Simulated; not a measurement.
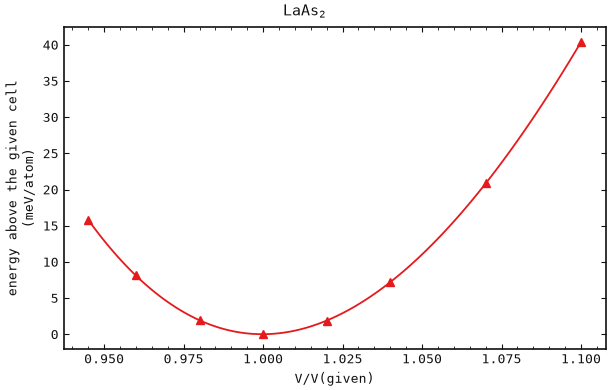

The picture above shows the energy above the given cell against V/V(given) for LaAs₂, space group P2_1/c (No. 14).

Starting cell:
```yaml
crystal:
  lattice:
    - [4.24913, 0.00000, -0.01511]
    - [0.00000, 6.97291, 0.00000]
    - [-3.10245, 0.00000, 10.31603]
  atoms:
    - { symbol: As, position: [0.46468, 0.35018, 0.17228] }
    - { symbol: As, position: [0.53532, 0.85018, 0.32772] }
    - { symbol: As, position: [0.53532, 0.64982, 0.82772] }
    - { symbol: As, position: [0.46468, 0.14982, 0.67228] }
    - { symbol: As, position: [0.27867, 0.62290, 0.44977] }
    - { symbol: As, position: [0.72133, 0.12290, 0.05023] }
    - { symbol: As, position: [0.72133, 0.37710, 0.55023] }
    - { symbol: As, position: [0.27867, 0.87710, 0.94977] }
    - { symbol: La, position: [0.90960, 0.68333, 0.13813] }
    - { symbol: La, position: [0.09040, 0.18333, 0.36187] }
    - { symbol: La, position: [0.09040, 0.31667, 0.86187] }
    - { symbol: La, position: [0.90960, 0.81667, 0.63813] }
```

Calculation: plane-wave density functional theory, PAW datasets, Gaussian smearing 0.05 eV: equation of state, the given cell scaled in volume with shape and atoms relaxed at each volume (as far as symmetry leaves them free); third-order Birch-Murnaghan fit. Level: PBE, no spin polarisation.

PAW set soft_2; wave cutoff 420 eV; k mesh 6×4×4.

V(given) is 25.44 Å³/atom.

From this curve and the settings, what does the calculation give for the pressure and gap on the k mesh at the same points?

The pressure falls from 3.788 GPa at V/V(given) 0.945 to −4.640 GPa at 1.100, and changes sign near 1.000. The gap on the k mesh stays open and runs from 0.074 eV at V/V(given) 0.945 to 0.269 eV at 1.100.

```json
{"V/V(given)": "0.945", "pressure (GPa)": "3.788", "gap on the k mesh (eV)": "0.074"}
{"V/V(given)": "0.960", "pressure (GPa)": "2.656", "gap on the k mesh (eV)": "0.098"}
{"V/V(given)": "0.980", "pressure (GPa)": "1.264", "gap on the k mesh (eV)": "0.128"}
{"V/V(given)": "1.000", "pressure (GPa)": "-0.002", "gap on the k mesh (eV)": "0.158"}
{"V/V(given)": "1.020", "pressure (GPa)": "-1.157", "gap on the k mesh (eV)": "0.182"}
{"V/V(given)": "1.040", "pressure (GPa)": "-2.183", "gap on the k mesh (eV)": "0.204"}
{"V/V(given)": "1.070", "pressure (GPa)": "-3.527", "gap on the k mesh (eV)": "0.237"}
{"V/V(given)": "1.100", "pressure (GPa)": "-4.640", "gap on the k mesh (eV)": "0.269"}
```

Wall times with 12 atoms in the input, where recorded: PBE fixed-volume relaxation (7 runs), 84 s to 1.8 min each; PBE single point, 2.1 min. They ran on 4 threads of Arm Neoverse V2. Launch command: `dft run input.yaml --threads 4 --pin off --max-ram 8192MiB --backend cpu --events-out ev --progress --plain --runs-dir out`. The times give a sense of scale, and aren't a controlled comparison. The hosts were shared, and the program was a development build.
